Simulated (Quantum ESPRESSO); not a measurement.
## V: band-structure run (part 2 of 2)

V (Im-3m, 1 atom in the cell); Kohn-Sham DFT of a periodic cell, PBE with D3(BJ) two-body, DFT+U, PseudoDojo 0.5 SR PBE standard (Quantum ESPRESSO 7.5); cutoff 1142.88 eV, 5×5×5 k-mesh, cold smearing of 0.2 eV, non-collinear spins. The structure derives from an entry of the Crystallography Open Database.

Log, continued:
```
     total energy              =    -147.25028834 Ry
     estimated scf accuracy    <          2.9E-10 Ry

     total magnetization       =    -0.00    -0.00     3.70 Bohr mag/cell
     absolute magnetization    =     3.70 Bohr mag/cell

     iteration #119     ecut=    84.00 Ry     beta= 0.30
     Davidson diagonalization with overlap
     ethr =  2.21E-12,  avg # of iterations =  1.5

     total energy              =    -147.25028834 Ry
     estimated scf accuracy    <          2.3E-10 Ry

     total magnetization       =     0.00     0.00     3.70 Bohr mag/cell
     absolute magnetization    =     3.70 Bohr mag/cell

     iteration #120     ecut=    84.00 Ry     beta= 0.30
     Davidson diagonalization with overlap
     ethr =  1.75E-12,  avg # of iterations =  2.0

 ==============================================================================
     atom number    1 relative position :    0.0000   0.0000   0.0000
     charge :    11.482243  (integrated on a sphere of radius 0.413)
     magnetization :          0.000000    0.000000    3.023889
     magnetization/charge:    0.000000    0.000000    0.263353
     polar coord.: r, theta, phi [deg] :     3.023889    0.000000  360.000000

 ==============================================================================

     End of self-consistent calculation

     ================= HUBBARD OCCUPATIONS ================
     ------------------------ ATOM    1 ------------------------
     Tr[ns(  1)] (up, down, total) =   3.77903  0.18135  3.96038
     eigenvalues:
       0.024  0.024  0.024  0.055  0.055  0.612  0.612  0.852  0.852  0.852
     eigenvectors (columns):
       0.000 -0.000 -0.000 -0.000  0.000  0.000 -0.961 -0.000 -0.000  0.000
      -0.000 -0.000 -0.000 -0.000 -0.000  0.000 -0.000  0.000 -0.000  0.160
       0.000  0.000 -0.000  0.000  0.000 -0.000  0.000 -0.000  0.707  0.689
       0.000  0.000 -0.000 -0.000 -0.000 -0.230 -0.000  0.000  0.000 -0.000
       0.000  0.000 -0.000 -0.000 -0.000 -0.000 -0.000  0.983 -0.000  0.000
       0.000 -0.000 -0.000  1.000  0.000  0.000 -0.000 -0.000 -0.000  0.000
       0.000 -0.685 -0.687 -0.000  0.000  0.000  0.000  0.000  0.000 -0.000
       0.000 -0.176 -0.166 -0.000 -0.000  0.000  0.000 -0.000 -0.000  0.000
      -0.000  0.000 -0.000 -0.000  0.000  0.000  0.000  0.000 -0.000 -0.000
       1.000  0.000  0.000 -0.000  0.000  0.000 -0.000 -0.000 -0.000 -0.000
     occupations, | n_(i1, i2)^(sigma1, sigma2) |:
       0.612  0.000  0.000  0.000  0.000  0.000  0.000  0.000  0.000  0.000
       0.000  0.852  0.000  0.000  0.000  0.000  0.000  0.000  0.000  0.000
       0.000  0.000  0.852  0.000  0.000  0.000  0.000  0.000  0.000  0.000
       0.000  0.000  0.000  0.612  0.000  0.000  0.000  0.000  0.000  0.000
       0.000  0.000  0.000  0.000  0.852  0.000  0.000  0.000  0.000  0.000
       0.000  0.000  0.000  0.000  0.000  0.055  0.000  0.000  0.000  0.000
       0.000  0.000  0.000  0.000  0.000  0.000  0.024  0.000  0.000  0.000
       0.000  0.000  0.000  0.000  0.000  0.000  0.000  0.024  0.000  0.000
       0.000  0.000  0.000  0.000  0.000  0.000  0.000  0.000  0.055  0.000
       0.000  0.000  0.000  0.000  0.000  0.000  0.000  0.000  0.000  0.024
     Atomic magnetic moment mx, my, mz =    -0.000000    0.000000    3.597684

     Number of occupied Hubbard levels =    3.9604

          k = 0.0000 0.0000 0.0000 (  1205 PWs)   bands (ev):

   -47.2332 -44.1593 -20.6801 -20.6801 -20.6800 -17.5773 -17.5773 -17.5773
     8.6899  10.8546  14.3619  14.3620  14.3621  17.8952  17.8952  22.0077
    22.0077  22.0077  23.5170  23.5171  35.4112  35.4112  35.4112  37.4599
    37.4600  37.4600  42.2584  42.2584  44.1163  44.1164

          k = 0.1732 0.1732 0.0000 (  1232 PWs)   bands (ev):

   -47.1718 -44.0879 -20.9995 -20.7796 -20.6823 -17.9036 -17.6733 -17.5806
    10.0879  12.3862  13.7568  14.2237  15.4680  17.3787  17.9617  21.2809
    21.3143  23.1301  23.2524  23.5924  32.7140  34.3694  35.1077  36.4113
    36.5741  38.8564  40.3583  41.2386  41.5777  43.1439

          k = 0.3464 0.3464 0.0000 (  1218 PWs)   bands (ev):

   -47.0900 -43.9444 -21.4904 -20.9332 -20.6861 -18.4134 -17.8311 -17.5862
    11.2131  12.8996  15.8602  15.8771  17.4180  17.7062  18.2196  19.4968
    20.3691  23.7028  23.9255  25.4668  26.8144  29.9593  31.3646  33.2844
    35.3666  37.9693  38.0918  40.5860  41.2388  43.5901

          k = 0.3464 0.1732 0.1732 (  1216 PWs)   bands (ev):

   -47.0995 -43.9809 -21.3252 -20.9262 -20.7507 -18.2387 -17.8092 -17.6479
    11.7363  13.3447  13.5961  15.0614  17.0902  17.7105  18.6209  20.0140
    20.5781  23.2673  24.0034  24.9131  29.9047  30.1791  32.5018  32.7016
    35.1000  37.5889  37.7828  40.0474  41.8487  44.1577

          k = 0.5196 0.3464 0.1732 (  1215 PWs)   bands (ev):

   -47.0484 -43.9234 -21.4732 -21.0968 -20.7706 -18.3642 -17.9775 -17.6673
    11.9185  12.9114  14.3996  17.4017  17.9057  18.0125  19.2165  20.0325
    21.6199  23.6439  24.1390  25.2623  26.2860  28.4984  28.7585  31.0516
    33.3798  35.7653  38.9133  41.3161  41.6898  43.9380

          k = 0.3464 0.3464 0.3464 (  1223 PWs)   bands (ev):

   -47.0478 -43.9454 -21.3648 -20.9911 -20.9911 -18.2422 -17.8647 -17.8647
    12.6548  12.6549  12.9694  18.2131  18.2132  18.2603  19.5792  19.5792
    22.2606  24.0329  24.0330  26.8060  27.5532  27.5532  28.1358  30.3205
    30.3205  30.7687  43.2020  45.2693  46.3333  46.3333

          k = 0.0000 0.0000 0.3464 (  1216 PWs)   bands (ev):

   -47.1120 -44.0260 -21.0460 -20.8870 -20.8870 -17.9560 -17.7749 -17.7749
    11.3439  13.7867  14.4814  14.4815  15.4429  15.6194  18.6952  20.9859
    21.9646  21.9646  23.1182  24.1347  32.8931  34.4458  34.4458  34.6586
    35.1900  36.5958  37.1178  37.1178  43.3160  43.3160

          k = 0.0000-0.1732 0.5196 (  1219 PWs)   bands (ev):

   -47.0273 -43.9158 -21.4103 -21.0518 -20.9097 -18.3143 -17.9422 -17.7989
    12.4115  14.0728  14.1335  16.0176  16.9375  17.5199  19.0913  20.2882
    21.5696  22.6415  24.3375  25.2567  27.2466  30.2672  31.2616  32.1720
    34.0299  34.3642  36.8060  39.0736  42.7619  44.0614

          k =-0.6928-0.1732-0.1732 (  1220 PWs)   bands (ev):

   -46.9799 -43.8846 -21.3251 -21.3251 -20.9503 -18.2141 -18.2141 -17.8451
    13.2009  13.2010  14.0439  17.1335  17.1337  18.3990  18.3991  21.0134
    24.3170  24.3170  24.8130  24.8130  26.0646  27.9534  27.9534  29.1518
    35.2215  35.2215  37.5434  37.5434  39.8575  42.1238

          k = 0.0000 0.0000 0.6928 (  1220 PWs)   bands (ev):

   -46.9386 -43.8573 -21.2908 -21.2310 -21.2310 -18.1904 -18.1282 -18.1282
    12.5813  12.6453  16.7355  16.7356  17.4077  17.6100  17.8769  22.8303
    24.1053  24.1053  25.1641  25.5190  27.0048  27.0048  29.8580  29.8580
    32.3599  32.9989  34.7716  35.2699  39.0043  41.2009

          k = 0.1732-0.0000 0.1732 (  1232 PWs)   bands (ev):

   -47.1718 -44.0879 -20.9995 -20.7796 -20.6823 -17.9036 -17.6734 -17.5806
    10.0879  12.3862  13.7569  14.2235  15.4681  17.3788  17.9617  21.2809
    21.3143  23.1301  23.2523  23.5925  32.7140  34.3694  35.1077  36.4113
    36.5740  38.8565  40.3583  41.2386  41.5777  43.1438

          k = 0.3464-0.0000 0.3464 (  1218 PWs)   bands (ev):

   -47.0900 -43.9444 -21.4904 -20.9332 -20.6861 -18.4134 -17.8311 -17.5862
    11.2130  12.8997  15.8602  15.8770  17.4180  17.7063  18.2196  19.4968
    20.3691  23.7027  23.9256  25.4668  26.8144  29.9593  31.3646  33.2845
    35.3666  37.9692  38.0918  40.5860  41.2388  43.5901

          k = 0.1732 0.1732 0.3464 (  1216 PWs)   bands (ev):

   -47.0995 -43.9809 -21.3252 -20.9262 -20.7507 -18.2386 -17.8092 -17.6479
    11.7363  13.3447  13.5962  15.0614  17.0902  17.7105  18.6209  20.0140
    20.5781  23.2672  24.0035  24.9131  29.9047  30.1791  32.5018  32.7016
    35.1000  37.5889  37.7828  40.0474  41.8487  44.1578

          k = 0.3464 0.1732 0.5196 (  1215 PWs)   bands (ev):

   -47.0484 -43.9234 -21.4732 -21.0969 -20.7706 -18.3642 -17.9775 -17.6673
    11.9184  12.9114  14.3996  17.4017  17.9056  18.0126  19.2165  20.0325
    21.6199  23.6439  24.1391  25.2623  26.2859  28.4984  28.7585  31.0516
    33.3798  35.7653  38.9133  41.3161  41.6897  43.9380

          k = 0.0000 0.3464 0.0000 (  1216 PWs)   bands (ev):

   -47.1120 -44.0260 -21.0460 -20.8870 -20.8870 -17.9561 -17.7749 -17.7748
    11.3439  13.7867  14.4815  14.4816  15.4428  15.6194  18.6953  20.9860
    21.9645  21.9645  23.1182  24.1346  32.8931  34.4458  34.4458  34.6586
    35.1901  36.5957  37.1177  37.1177  43.3160  43.3160

          k =-0.1732 0.5196 0.0000 (  1219 PWs)   bands (ev):

   -47.0273 -43.9158 -21.4103 -21.0518 -20.9097 -18.3143 -17.9422 -17.7990
    12.4115  14.0728  14.1335  16.0177  16.9374  17.5198  19.0914  20.2882
    21.5696  22.6415  24.3374  25.2568  27.2466  30.2671  31.2616  32.1720
    34.0299  34.3642  36.8060  39.0735  42.7619  44.0614

          k = 0.5196 0.0000-0.1732 (  1219 PWs)   bands (ev):

   -47.0273 -43.9158 -21.4103 -21.0518 -20.9097 -18.3143 -17.9422 -17.7989
    12.4115  14.0728  14.1336  16.0177  16.9374  17.5199  19.0914  20.2882
    21.5696  22.6415  24.3374  25.2567  27.2466  30.2672  31.2616  32.1720
    34.0299  34.3642  36.8060  39.0735  42.7619  44.0614

          k =-0.0000 0.6928-0.0000 (  1220 PWs)   bands (ev):

   -46.9386 -43.8573 -21.2908 -21.2310 -21.2310 -18.1905 -18.1282 -18.1281
    12.5814  12.6452  16.7355  16.7357  17.4075  17.6099  17.8770  22.8303
    24.1053  24.1053  25.1641  25.5190  27.0048  27.0048  29.8580  29.8580
    32.3599  32.9989  34.7717  35.2698  39.0043  41.2010

     the Fermi energy is    17.5872 ev

!    total energy              =    -147.25028834 Ry
     estimated scf accuracy    <          1.6E-10 Ry
     smearing contrib. (-TS)   =      -0.00017186 Ry
     internal energy E=F+TS    =    -147.25011648 Ry

     The total energy is F=E-TS. E is the sum of the following terms:
     one-electron contribution =     -47.31221364 Ry
     hartree contribution      =      30.67363738 Ry
     xc contribution           =     -23.30465777 Ry
     ewald contribution        =    -107.45867855 Ry
     DFT-D3 Dispersion         =      -0.04833438 Ry
     Hubbard energy            =       0.20013049 Ry

     total magnetization       =     0.00     0.00     3.70 Bohr mag/cell
     absolute magnetization    =     3.70 Bohr mag/cell

     convergence has been achieved in 120 iterations

     Forces acting on atoms (cartesian axes, Ry/au):

     atom    1 type  1   force =     0.00000000    0.00000000    0.00000000

     Total force =     0.000000     Total SCF correction =     0.000000

     Computing stress (Cartesian axis) and pressure

          total   stress  (Ry/bohr**3)                   (kbar)     P=      608.43
   0.00413598  -0.00000000  -0.00000000          608.42       -0.00       -0.00
  -0.00000000   0.00413598  -0.00000000           -0.00      608.42       -0.00
  -0.00000000  -0.00000000   0.00413601           -0.00       -0.00      608.43

=------------------------------------------------------------------------------=
   JOB DONE.
=------------------------------------------------------------------------------=
```

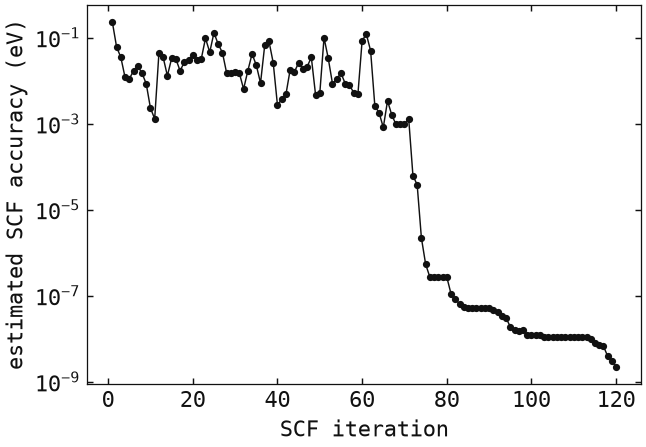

**Figure 1.** Convergence of the self-consistent field: estimated SCF accuracy against the iteration. The field takes 120 iterations in all.

This output came from the following input.

Input:
```
&CONTROL
  calculation = 'scf'
  prefix = 'pwscf'
  outdir = './tmp'
  pseudo_dir = './pseudo'
  tprnfor = .true.
  tstress = .true.
  disk_io = 'low'
/
&SYSTEM
  ibrav = 0
  A = 2.62293114
  nat = 1
  ntyp = 1
  ecutwfc = 84
  nbnd = 30
  occupations = 'smearing'
  smearing = 'mv'
  degauss = 0.01469973
  noncolin = .true.
  starting_magnetization(1) = 0.1538
  angle1(1) = 0
  angle2(1) = 0
  vdw_corr = 'grimme-d3'
  dftd3_version = 4
  dftd3_threebody = .false.
/
&ELECTRONS
  conv_thr = 2d-10
  electron_maxstep = 120
  mixing_beta = 0.3
/
ATOMIC_SPECIES
V     50.9415 V.upf
CELL_PARAMETERS alat
  -0.5773502693    0.5773502693    0.5773502693
   0.5773502693   -0.5773502693    0.5773502693
   0.5773502693    0.5773502693   -0.5773502693
ATOMIC_POSITIONS alat
V      0.0000000000    0.0000000000    0.0000000000
K_POINTS automatic
5 5 5 0 0 0
HUBBARD {ortho-atomic}
U V-3d 5.3
```

File bands.in:
```
&CONTROL
  calculation = 'bands'
  prefix = 'pwscf'
  outdir = './tmp'
  pseudo_dir = './pseudo'
  disk_io = 'low'
  verbosity = 'high'
/
&SYSTEM
  ibrav = 0
  A = 2.62293114
  nat = 1
  ntyp = 1
  ecutwfc = 84
  nbnd = 30
  occupations = 'smearing'
  smearing = 'mv'
  degauss = 0.01469973
  noncolin = .true.
  starting_magnetization(1) = 0.1538
  angle1(1) = 0
  angle2(1) = 0
  vdw_corr = 'grimme-d3'
  dftd3_version = 4
  dftd3_threebody = .false.
/
&ELECTRONS
  conv_thr = 1d-08
  electron_maxstep = 120
  mixing_beta = 0.3
  diago_full_acc = .true.
/
ATOMIC_SPECIES
V     50.9415 V.upf
CELL_PARAMETERS alat
  -0.5773502693    0.5773502693    0.5773502693
   0.5773502693   -0.5773502693    0.5773502693
   0.5773502693    0.5773502693   -0.5773502693
ATOMIC_POSITIONS alat
V      0.0000000000    0.0000000000    0.0000000000
K_POINTS crystal
60
 0.0000000000  0.0000000000  0.0000000000 1
 0.0416666667 -0.0416666667  0.0416666667 1
 0.0833333333 -0.0833333333  0.0833333333 1
 0.1250000000 -0.1250000000  0.1250000000 1
 0.1666666667 -0.1666666667  0.1666666667 1
 0.2083333333 -0.2083333333  0.2083333333 1
 0.2500000000 -0.2500000000  0.2500000000 1
 0.2916666667 -0.2916666667  0.2916666667 1
 0.3333333333 -0.3333333333  0.3333333333 1
 0.3750000000 -0.3750000000  0.3750000000 1
 0.4166666667 -0.4166666667  0.4166666667 1
 0.4583333333 -0.4583333333  0.4583333333 1
 0.5000000000 -0.5000000000  0.5000000000 1
 0.4375000000 -0.4375000000  0.5000000000 1
 0.3750000000 -0.3750000000  0.5000000000 1
 0.3125000000 -0.3125000000  0.5000000000 1
 0.2500000000 -0.2500000000  0.5000000000 1
 0.1875000000 -0.1875000000  0.5000000000 1
 0.1250000000 -0.1250000000  0.5000000000 1
 0.0625000000 -0.0625000000  0.5000000000 1
 0.0000000000  0.0000000000  0.5000000000 1
 0.0000000000  0.0000000000  0.4444444444 1
 0.0000000000  0.0000000000  0.3888888889 1
 0.0000000000  0.0000000000  0.3333333333 1
 0.0000000000  0.0000000000  0.2777777778 1
 0.0000000000  0.0000000000  0.2222222222 1
 0.0000000000  0.0000000000  0.1666666667 1
 0.0000000000  0.0000000000  0.1111111111 1
 0.0000000000  0.0000000000  0.0555555556 1
 0.0000000000  0.0000000000  0.0000000000 1
 0.0227272727  0.0227272727  0.0227272727 1
 0.0454545455  0.0454545455  0.0454545455 1
 0.0681818182  0.0681818182  0.0681818182 1
 0.0909090909  0.0909090909  0.0909090909 1
 0.1136363636  0.1136363636  0.1136363636 1
 0.1363636364  0.1363636364  0.1363636364 1
 0.1590909091  0.1590909091  0.1590909091 1
 0.1818181818  0.1818181818  0.1818181818 1
 0.2045454545  0.2045454545  0.2045454545 1
 0.2272727273  0.2272727273  0.2272727273 1
 0.2500000000  0.2500000000  0.2500000000 1
 0.2708333333  0.1875000000  0.2708333333 1
 0.2916666667  0.1250000000  0.2916666667 1
 0.3125000000  0.0625000000  0.3125000000 1
 0.3333333333  0.0000000000  0.3333333333 1
 0.3541666667 -0.0625000000  0.3541666667 1
 0.3750000000 -0.1250000000  0.3750000000 1
 0.3958333333 -0.1875000000  0.3958333333 1
 0.4166666667 -0.2500000000  0.4166666667 1
 0.4375000000 -0.3125000000  0.4375000000 1
 0.4583333333 -0.3750000000  0.4583333333 1
 0.4791666667 -0.4375000000  0.4791666667 1
 0.5000000000 -0.5000000000  0.5000000000 1
 0.2500000000  0.2500000000  0.2500000000 1
 0.2083333333  0.2083333333  0.2916666667 1
 0.1666666667  0.1666666667  0.3333333333 1
 0.1250000000  0.1250000000  0.3750000000 1
 0.0833333333  0.0833333333  0.4166666667 1
 0.0416666667  0.0416666667  0.4583333333 1
 0.0000000000  0.0000000000  0.5000000000 1
HUBBARD {ortho-atomic}
U V-3d 5.3
```

Launch command:
```bash
OMP_NUM_THREADS=1 pw.x -in pw.in > pw.out
OMP_NUM_THREADS=1 pw.x -in bands.in > bands.out
```

Summary:

```json
{"quantity": "outcome", "value": "converged"}
{"quantity": "space group (tolerance 0.01 Å)", "value": "Im-3m (229)"}
{"quantity": "electrons treated", "value": "13"}
{"quantity": "free energy", "value": "−2003.4422 eV"}
{"quantity": "Fermi energy", "value": "17.587 eV"}
{"quantity": "gap on the k-point mesh", "value": "none (metallic)"}
{"quantity": "net moment of the cell", "value": "3.70 μB"}
{"quantity": "integrated absolute moment", "value": "3.70 μB"}
{"quantity": "pressure", "value": "60.84 GPa"}
{"quantity": "largest force (length of the vector)", "value": "under 0.001 eV/Å"}
{"quantity": "hardware", "value": "1 thread of INTEL XEON PLATINUM @ 2.30GHz (Emerald Rapids), 24 GiB of memory available, shared host"}
{"quantity": "wall time", "value": "2 min"}
{"quantity": "peak memory", "value": "0.13 GiB"}
```

Points of doubt noted for this run: coarse mesh. The k-point mesh may be coarse for a cell of this size, so the results may not be converged.
